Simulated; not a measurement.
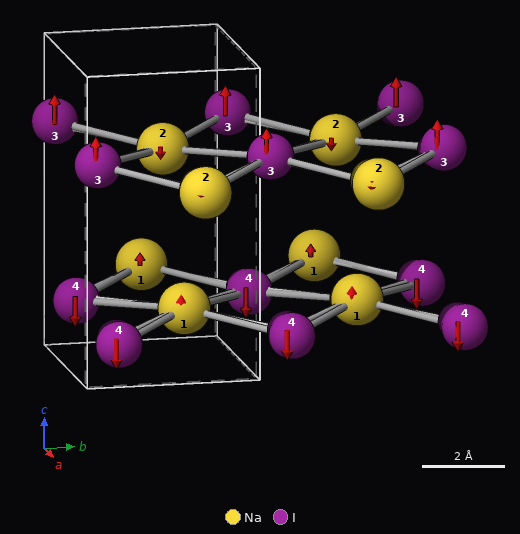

A symmetric starting cell of NaI, drawn pale, and a changed version of it, drawn solid. The red arrows show how the atoms are displaced (without the part that the change of the cell carries along), magnified 10 times. Besides, the cell is strained by +3.8 % along a, +1.3 % along b, +0.3 % along c (volume +5.3 %). The picture is a ball-and-stick view of the cell of the calculation, repeated 2 × 2 × 1 with one cell outlined, seen slightly off an axis.

All numbers below come from an electronic-structure code, DFT PBEsol, scalar-relativistic, plane waves, PAW. (plane-wave cutoff 420 eV; k-point mesh 6 × 6 × 4; occupations gaussian; smearing width 0.02 eV; no spin polarisation)

Question: Describe the displacements and the computed response.

Answer: Atoms are displaced by up to 0.08 Å (root mean square over those that move 0.06 Å) relative to the cell: I4 0.08 Å along −c, Na1 0.03 Å along +c. No relaxation follows. The starting cell wasn't computed here and needn't be at equilibrium, so the pressure needn't be due to the change alone. The pressure is −1.3 GPa (not all of it need come from the change, since the unchanged cell can be under pressure at this level too). The principal stresses (compression positive) are −0.7 GPa along c, −1.5 GPa along b, −1.8 GPa along a. The largest forces, 0.14 eV/Å, act on I3 and I4; on I3 it points along −c. The forces point straight back along the displacements (cosine −0.99). Among the bonded contacts that change: I–Na 3.149 → 3.238 Å. The space group stays Pmma (No. 51).

The PBEsol single point behind this (4 atoms in its input) took 5.5 s of wall time on one thread (processor not recorded). The command was `dft run input.yaml --threads 1 --pin off --max-ram 1331MiB --backend cpu --events-out ev --progress --plain --runs-dir out`. The program was a development build.
